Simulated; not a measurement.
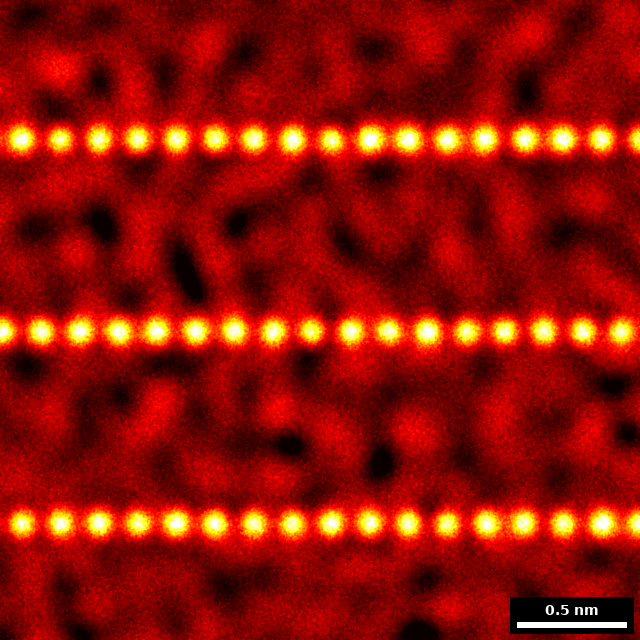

An image along [210] of one of the structures below (computed or model cells, partly hypothetical, each in its standard cell). Simulated incoherent Z contrast: every atom adds Z^1.7 spread by a probe of 1.00 Å full width; channelling and multiple scattering are left out. The display is stretched by a gamma of 0.8; percentages refer to the linear signal. Shot noise and the speckle of an amorphous layer were added.

A. Co
Space group Fm-3m (No. 225). a = 3.544 Å, b = 3.544 Å, c = 3.544 Å, α = 90.00°, β = 90.00°, γ = 90.00°
```
atom  site  symmetry       x       y       z
  Co    4a      m-3m  0.0000  0.0000  0.0000
```

B. Co
Space group I4/mmm (No. 139). a = 3.991 Å, b = 3.991 Å, c = 17.714 Å, α = 90.00°, β = 90.00°, γ = 90.00°
```csv
atom,site,symmetry,x,y,z
Co,2a,4/mmm,0.0000,0.0000,0.0000
```

C. CoO
Space group Fm-3m (No. 225). a = 4.263 Å, b = 4.263 Å, c = 4.263 Å, α = 90.00°, β = 90.00°, γ = 90.00°
| atom | site | symmetry | x | y | z |
| --- | --- | --- | --- | --- | --- |
| Co | 4a | m-3m | 0.0000 | 0.0000 | 0.0000 |
| O | 4b | m-3m | 0.5000 | 0.0000 | 0.0000 |

D. CuO
Space group Cc (No. 9). a = 4.693 Å, b = 3.428 Å, c = 5.137 Å, α = 90.00°, β = 99.55°, γ = 90.00°
| atom | site | symmetry | x | y | z |
| --- | --- | --- | --- | --- | --- |
| Cu | 4a | 1 | 0.2500 | 0.2467 | 0.0000 |
| O | 4a | 1 | 0.4896 | 0.9177 | 0.2602 |

### Which structure was imaged?

B, Co. Along [210] the projected cells are A 0.79 × 1.77 Å, 90°; B 1.78 × 8.90 Å, 96°; C 0.95 × 2.13 Å, 90°; D 0.81 × 5.07 Å, 93°. The image repeats as B does.

Structure B: a calculation's starting geometry.

Run times: 4 timed runs behind this (1 unconverged or failed) lasted 1.1 s to 15 min of wall time each, on 2 threads (processor not recorded). The program was a development build.
